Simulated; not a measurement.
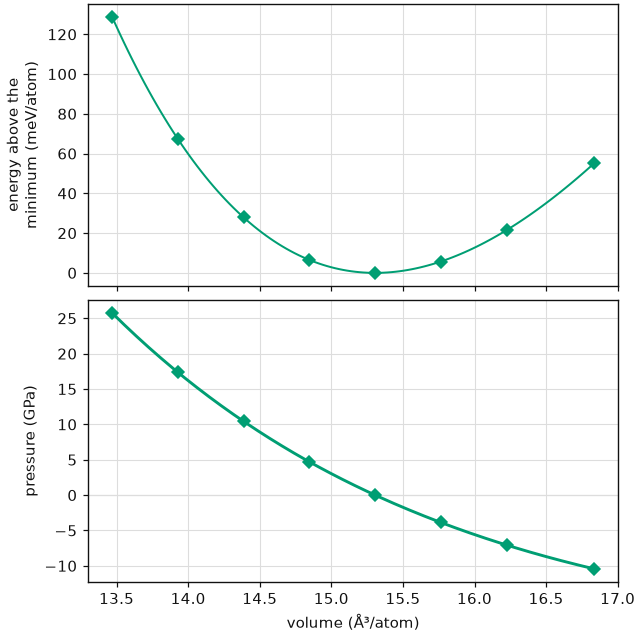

The plot gives the computed energy above the minimum and pressure against volume for ZnAu, space group Pm-3m (No. 221).

Cell as given: a = 3.128 Å, b = 3.128 Å, c = 3.128 Å, α = 90.00°, β = 90.00°, γ = 90.00°; 2 atoms.

Computed with an electronic-structure code: third-order Birch-Murnaghan fit to density functional energies at scaled volumes of the given relaxed cell, shape and atoms relaxed at each volume (as far as symmetry leaves them free); energies count from the fitted minimum; plane waves with PAW datasets, Γ-centred k mesh. Level: PBEsol, no spin polarisation.

- wave cutoff: 420 eV
- k mesh: 14×14×14
- occupations: Gaussian
- smearing width: 0.1 eV

**Give the fitted equation-of-state parameters.**

A third-order Birch–Murnaghan fit gives V0 = 15.31 Å³/atom, B0 = 142 GPa and B′ = 5.5.

**How does the pressure vary with volume?**

It falls from 25.75 GPa at volume 13.469 Å³/atom to −10.43 GPa at 16.836 Å³/atom, and changes sign near 15.31 Å³/atom.

**Is there a gap?**

No, the levels on the k mesh show a metal at every point.

Wall times with 2 atoms in the input, where recorded: PBEsol single point (7 runs), 2.7 to 5 s each on one thread of Intel Xeon Platinum 8488C (Sapphire Rapids); PBEsol cell relaxation, 11 s on 2 threads of Arm Neoverse V1. Each time covers all that its run computed. The hosts were shared, so the times are rough. The program was a development build.
